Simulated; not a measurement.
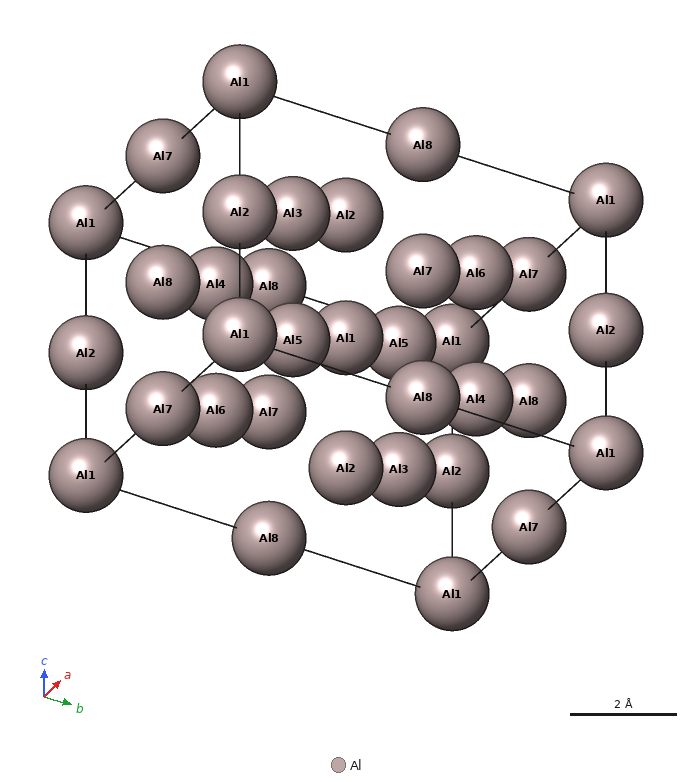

The structure (spheres-only view of the cell 2 times as large as that of the calculation, set on its symmetry axes, seen at an oblique angle; atoms are numbered from 1 in the order of the input). An atom can appear more than once, as a periodic image.

**Al: a failed or faulty run and its cure**

System: Al (Imm2, 8 atoms in the cell).
Method of run 1: DFT, PBE, dispersion d3bj, plane waves, PAW, Ueff = 4 eV on Al f.

The structure derives from an entry of the Crystallography Open Database. Text and figures count atoms from 1; the logs count them from 0 in places.

**Input file, run 1**
```yaml
crystal:
  lattice:
    - [-4.04796, 4.04796, 0.0]
    - [-4.04796, 0.0, 4.04796]
    - [0.0, 4.04796, 4.04796]
  atoms:
    - { symbol: Al, position: [-0.0145510318, 0.0, 0.0] }
    - { symbol: Al, position: [0.5, 0.0, 0.0] }
    - { symbol: Al, position: [0.0, 0.5, 0.0] }
    - { symbol: Al, position: [0.0, 0.0, 0.5] }
    - { symbol: Al, position: [0.5, 0.5, 0.0] }
    - { symbol: Al, position: [0.5, 0.0, 0.5] }
    - { symbol: Al, position: [0.0, 0.5, 0.5] }
    - { symbol: Al, position: [0.5, 0.5, 0.5] }
basis:
  ecutwfc: 420
kpoints:
  mp_grid: { grid: [10, 10, 10] }
hamiltonian:
  xc: pbe
  dispersion: d3bj
  hubbard: { sites: [{ species: Al, l: f, u_eff: 4.0 }] }
scf:
  occupations: { method: gaussian, width: 0.15 }
  max_iter: 100
output:
  forces: true
  eigenvalues: true
  stress: true
```

Command:
```bash
dft run input.yaml --threads 2 --pin off --max-ram 5120MiB --backend cpu --events-out ev --progress --plain --runs-dir out
```

Hardware: 2 threads of Intel Xeon @ 2.50GHz (Skylake/Cascade Lake), 32 GiB of memory available, shared host.

**Output (run 1)**
```
Error: inconsistent input (hamiltonian.hubbard.sites[].l, hamiltonian.hubbard.sites[].shell): the file of Al doesn't list 4f, and it can't be added: PBE doesn't bind the shell 4f of the free atom, whose level lies at +1.02 eV. Type an atom or ion with it (hamiltonian.pseudopotentials.projection_atoms), take another file or name another shell
```

Question: What went wrong, and how is the input to be mended?

Answer: A setting was made wrong on purpose: a U on a shell that isn't there (`hamiltonian.hubbard`). The program refused the input: “inconsistent input (hamiltonian.hubbard.sites[].l, hamiltonian.hubbard.sites[].shell): the file of Al doesn't list 4f, and it can't be added: PBE doesn't bind the shell 4f of the free atom, whose level lies at +1.02 eV …”

A run of the same system that converges differs from this input as follows (lines with − go, lines with + come):
```diff
-  hubbard: { sites: [{ species: Al, l: f, u_eff: 4.0 }] }
-  max_iter: 100
```

**Output, shortened to warnings, some set-up lines, iterations and results (run 2)**
```
Basis set: ecut = 420 eV, 2637 PW (Γ), exchange–correlation on 80×80×80 points (8 copies of the dense FFT grid, shifted against one another)
Symmetry: 4 space group operations
k-points: 171 of 1000 (time reversal used)
Initial density: superposition of atomic densities (neutral atoms: chi_scale 0, normalization atom), corrected by the library's trained network
[...]
SCF iter   1: F=—  HF=-4302.694826 eV  |F-HF|=—  |Δ(HF+E_count)|=         —  Δρ=5.16e-4  dr2=1.64e-4  ethr=1.77e-3  ⟨swp⟩=6.5  Hψ=19226  notcnv=0  defer=1
SCF iter   2: F=—  HF=-4302.695267 eV  |F-HF|=—  |Δ(HF+E_count)|=   4.41e-4  Δρ=3.11e-4  dr2=7.06e-5  ethr=6.82e-7  ⟨swp⟩=2.1  Hψ=6544  notcnv=0  defer=4
SCF iter   3: F=—  HF=-4302.695516 eV  |F-HF|=—  |Δ(HF+E_count)|=   2.48e-4  Δρ=2.46e-5  dr2=6.78e-7  ethr=2.94e-7  ⟨swp⟩=1.5  Hψ=3686  notcnv=0  defer=4
SCF iter   4: F=-4302.695515 eV  HF=-4302.695515 eV  |F-HF|=5.84e-9  |Δ(HF+E_count)|=   3.71e-8  Δρ=8.74e-6  dr2=9.94e-8  ethr=2.83e-9  ⟨swp⟩=2.2  Hψ=5022  notcnv=0  defer=4
SCF iter   5: F=-4302.695515 eV  HF=-4302.695515 eV  |F-HF|=1.82e-9  |Δ(HF+E_count)|=   9.95e-9  Δρ=1.59e-6  dr2=3.96e-9  ethr=4.14e-10  ⟨swp⟩=1.0  Hψ=3090  notcnv=0  defer=4
SCF iter   6: F=-4302.695515 eV  HF=-4302.695515 eV  |F-HF|=5.64e-11  |Δ(HF+E_count)|=   1.46e-9  Δρ=2.37e-7  dr2=1.00e-10  ethr=1.65e-11  ⟨swp⟩=4.5  Hψ=12620  notcnv=0
SCF 1 converged in 6 iterations: F = -4302.695515 eV  dr2 = 1.00e-10
SCF converged after 6 iterations
Free energy (F): -4302.695515 eV
Harris-Foulkes:  -4302.695515 eV  (|F-HF|=5.64e-11)
Internal energy: -4302.655326 eV  (E = F + TS)
E sigma→0 (E₀):  -4302.675421 eV
Entropy (-TS):   -0.040189 eV (-5.024 meV/atom)
Fermi energy:    7.932401 eV
--- Per-component energies (eV) ---
  E_band       = 83.620391
  E_kinetic    = 181.535215
  E_local      = 78.400747  (includes V_loc(G=0)·N_el)
  E_nonlocal   = 82.469441
  E_hartree    = 0.871110
  E_xc         = -317.593244
  E_vxc        = -231.312944  (∫ρ·V_xc dr)
  E_paw        = -3738.616912  (= ΣΔE_a)
  E_vpaw       = -29.214282  (= ΣTr[D̂ρ^β])
  E_aug_tail   = -0.000018  (compensation charges beyond the density's cutoff)
  E_ewald      = -587.044252
  E_disp       = -2.677413  (pairwise vdW)
  E_smearing   = -0.040189  (= −TS)
  E_closure    = 0.000000  (closes the sum)
  Σ components = -4302.695515   (vs F -4302.695515, Δ=0.00e0)
--- Forces (eV/Å), atoms counted from 1 ---
  atom   1  Al    -0.26153077     0.26153077     0.00000000
  atom   2  Al     0.15669793    -0.15669793     0.00000000
  atom   3  Al     0.07282382     0.02089244    -0.08086328
  atom   4  Al    -0.02089244    -0.07282382    -0.08086328
  atom   5  Al    -0.02089244    -0.07282382     0.08086328
  atom   6  Al     0.07282382     0.02089244     0.08086328
  atom   7  Al    -0.00791601     0.00791601     0.00000000
  atom   8  Al     0.00888599    -0.00888599     0.00000000
  max |Σ_I F_I| component: 8.17e-8 eV/Å
--- Stress (GPa, compression-positive) ---
       -3.705935      -0.052963       0.000000
       -0.052963      -3.705935       0.000000
        0.000000       0.000000      -3.725799
  P = ⅓ Tr σ = -3.7126 GPa (-37.126 kbar)
```

**The two runs side by side**

| quantity | run 1 | run 2 |
| --- | --- | --- |
| outcome | refused | converged |
| free energy per atom (eV) | – | −537.8369 |
| gap on the mesh (eV) | – | 0.00 |
| pressure (GPa) | – | −3.71 |
| volume per atom (Å³) | – | 16.58 |
| largest force (eV/Å) | – | 0.370 |
| SCF iterations | – | 6 |
| irreducible k-points | – | 171 |
| plane waves at Γ | – | 2637 |
